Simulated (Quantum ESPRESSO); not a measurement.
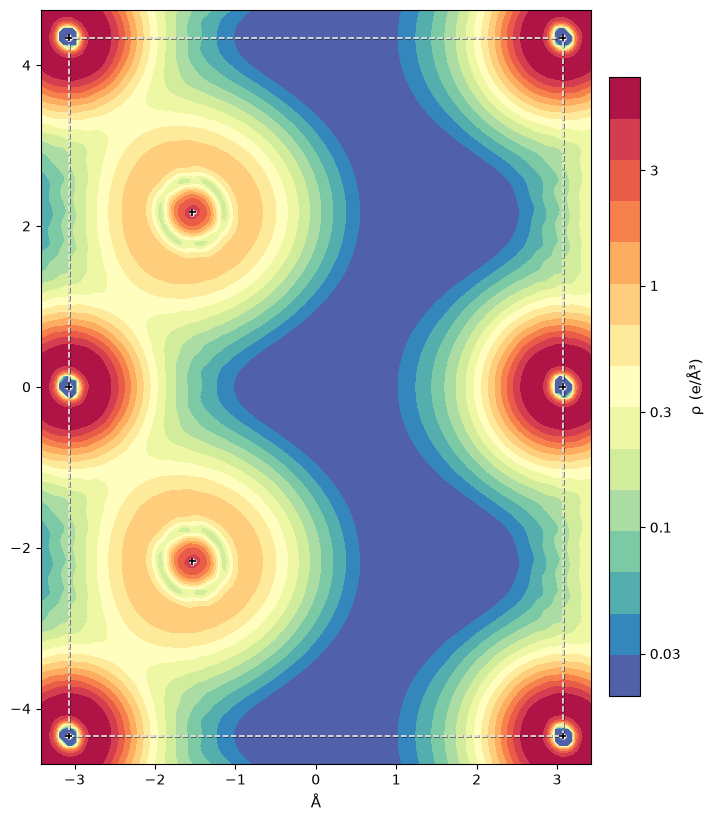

The valence charge density (pseudo) on a plane through atoms (crosses mark nuclei in the plane).

Computed with Quantum ESPRESSO 7.5, Kohn-Sham DFT of a periodic cell, PBEsol, GBRV 1.5 PBEsol.

Candidates:
A. CdSe, a = 6.14 Å, b = 6.14 Å, c = 6.14 Å, α = 90.00°, β = 90.00°, γ = 90.00°. Space group F-43m; a cell that goes back to a database of computed crystals (as listed there, or changed since), not necessarily the ambient phase.
B. GaAs, a = 3.99 Å, b = 3.99 Å, c = 6.59 Å, α = 90.00°, β = 90.00°, γ = 120.00°. Space group P6₃mc; a cell that goes back to a database of computed crystals (as listed there, or changed since), not necessarily the ambient phase.
C. Al, a = 4.05 Å, b = 4.05 Å, c = 4.05 Å, α = 90.00°, β = 90.00°, γ = 90.00°. Space group Fm-3m.

Which system is this?

Candidate A: CdSe on the (011) plane of the conventional cell, which holds Cd and Se. Cd–Se (2.66 Å): ρ at the midpoint is about 0.37 e/Å³.

Timing: 3 timed runs behind this (PBEsol single point) took 3.8 s to 2.1 min of wall time each, on 2 MPI ranks of various Arm Neoverse and Intel Xeon processors. The hosts were shared, so the times are rough.
